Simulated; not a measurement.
System: MnO₂ (space group P-3m1).

Computed with an electronic-structure code: plane-wave DFT, collinear spins; energies at scaled volumes of the given cell, shape and fractions fixed, counted from the fit's minimum, third-order Birch-Murnaghan fit. All runs: collinear spin.

- k mesh: 11×11×6
- occupations: Fermi–Dirac
- smearing width: 0.05 eV
- potentials: built-in PAW

Settings that differ: r2SCAN: density cutoff 2000 eV, wave cutoff 500 eV; LDA: density cutoff 1680 eV, wave cutoff 420 eV.

Describe the result: the pressure against volume, with one curve for each functional. The cases: r2SCAN; LDA.

The fitted equilibrium volumes, smallest first, are LDA 10.378, r2SCAN 10.801 Å³/atom. The fitted bulk moduli, smallest first, are r2SCAN 207.5, LDA 224.8 GPa. For r2SCAN, the pressure falls from 13.87 GPa at volume 10.19 Å³/atom to −11.09 GPa at 11.49 Å³/atom, and changes sign near 10.80 Å³/atom. For LDA, the pressure falls from 4.30 GPa at volume 10.19 Å³/atom to −18.15 GPa at 11.49 Å³/atom, and changes sign near 10.38 Å³/atom.

r2SCAN:
```
volume (Å³/atom)  pressure (GPa)
           10.19           13.87
           10.41            8.45
           10.62            3.61
           10.84           -0.72
           11.06           -4.58
           11.27           -8.02
           11.49          -11.09
```

LDA:
```
volume (Å³/atom)  pressure (GPa)
           10.19            4.30
           10.41           -0.59
           10.62           -4.96
           10.84           -8.85
           11.06          -12.32
           11.27          -15.41
           11.49          -18.15
```

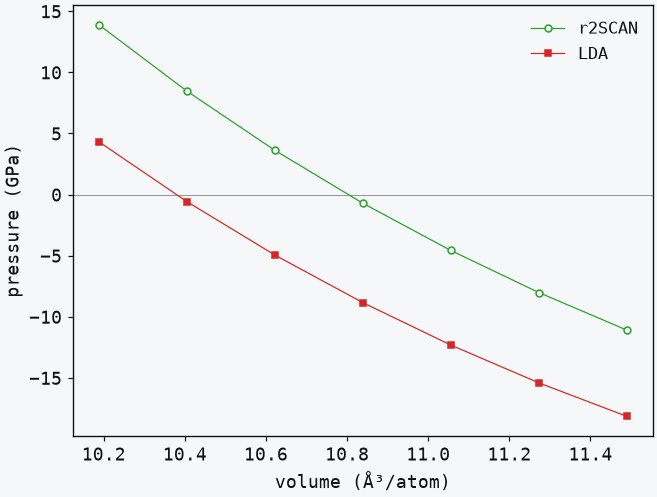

Note: state may lie high (r2SCAN); shape and atomic fractions are frozen while scaling, which makes layered, chain and framework solids too stiff.

Wall-clock times with 3 atoms in the input: LDA single point (7 runs), 3.6 to 4.5 s each; r2SCAN single point (7 runs), 9.9 to 11 s each; LDA equation of state, 29 s; r2SCAN equation of state, 73 s. They ran on 2 threads of Arm Neoverse V2. The times give a sense of scale, and aren't a controlled comparison. The hosts were shared, so the times are rough. The program was a development build.
